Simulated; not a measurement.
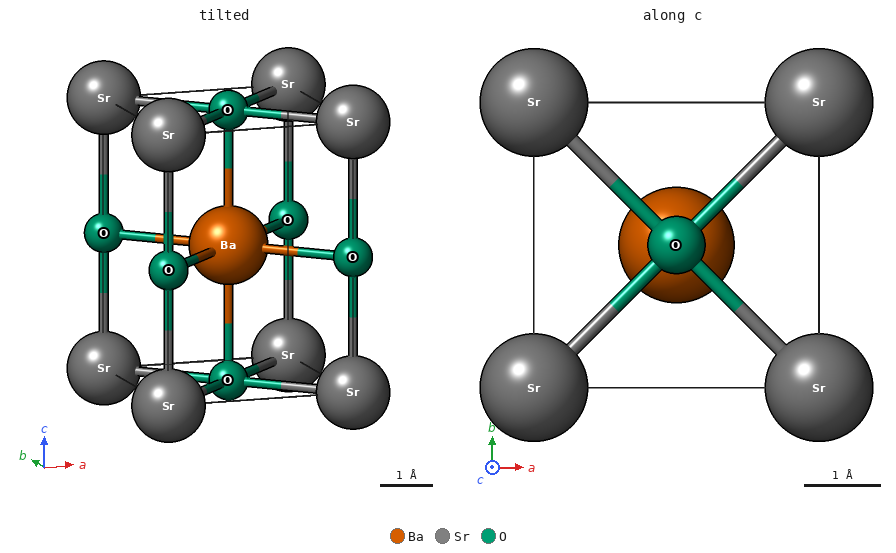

View slightly off an axis and along the c axis, drawn as a ball-and-stick model. The conventional unit cell is outlined; an atom on or near a face, edge or corner is repeated at each equivalent position.

BaSrO$_{2}$, space group P4/mmm (No. 123), a = 3.800 Å, b = 3.800 Å, c = 5.368 Å, α = 90.00°, β = 90.00°, γ = 90.00°. The structure was taken from a structure listed in the Materials Project. Earlier steps of the study may have refined or changed the cell and positions. An electronic-structure calculation with the program was run on it.

This one geometry was computed with an electronic-structure code (DFT, plane waves, PAW) at six levels of theory: HSE06, Hartree-Fock, LC-wPBE, dielectric-dependent PBE0 (fraction 1/eps_inf of PBE), PBE with spin-orbit coupling and r2SCAN. It was relaxed beforehand with r2SCAN.

### Which level gives the highest pressure at this volume, and what does that say about its equilibrium volume?

Highest: Hartree-Fock (3.8 GPa), which points to the largest equilibrium volume. Lowest, with the smallest volume: HSE06 (-0.4 GPa), LC-wPBE (-0.6 GPa) and dielectric-dependent PBE0 (fraction 1/eps_inf of PBE) (-0.5 GPa). Levels within 0.5 GPa of each other can't be told apart.

### How does the band gap change with the level of theory?

PBE with spin-orbit coupling: a gap of 2.13 eV, indirect; r2SCAN: a gap of 2.62 eV, indirect; HSE06: a gap of 3.59 eV, indirect; dielectric-dependent PBE0 (fraction 1/eps_inf of PBE): a gap of 4.32 eV, indirect; LC-wPBE: a gap of 8.86 eV, indirect; Hartree-Fock: a gap of 11.19 eV, indirect.

### Collect the results in a table.

| level | cutoff (eV) | k-mesh of the run's cell | gap (eV) | pressure (GPa) |
| --- | --- | --- | --- | --- |
| HSE06 | 420 | 4×4×4 | 3.59 | -0.4 |
| Hartree-Fock | 420 | 4×4×4 | 11.19 | 3.8 |
| LC-wPBE | 420 | 4×4×4 | 8.86 | -0.6 |
| dielectric-dependent PBE0 (fraction 1/eps_inf of PBE) | 420 | 4×4×4 | 4.32 | -0.5 |
| PBE with spin-orbit coupling | 420 | 6×6×6 | 2.13 | 1.4 |
| r2SCAN | 500 | 6×6×6 | 2.62 | 0.0 |

Gaps are taken on the k-mesh or band path of each run.

Cost: 6 timed runs behind this (inputs of 4 atoms) needed 6.5 to 63 s of wall time each (median 40 s), on 2 threads of Arm Neoverse V2. Of these: r2SCAN single point, 6.5 s; LC-wPBE single point, 33 s; HSE06 single point, 48 s. Launch command: `dft run input.yaml --threads 2 --pin off --max-ram 2211MiB --backend cpu --events-out ev --progress --plain --runs-dir out`. This isn't a like-for-like benchmark. The hosts were shared with other jobs. The program was a development build.
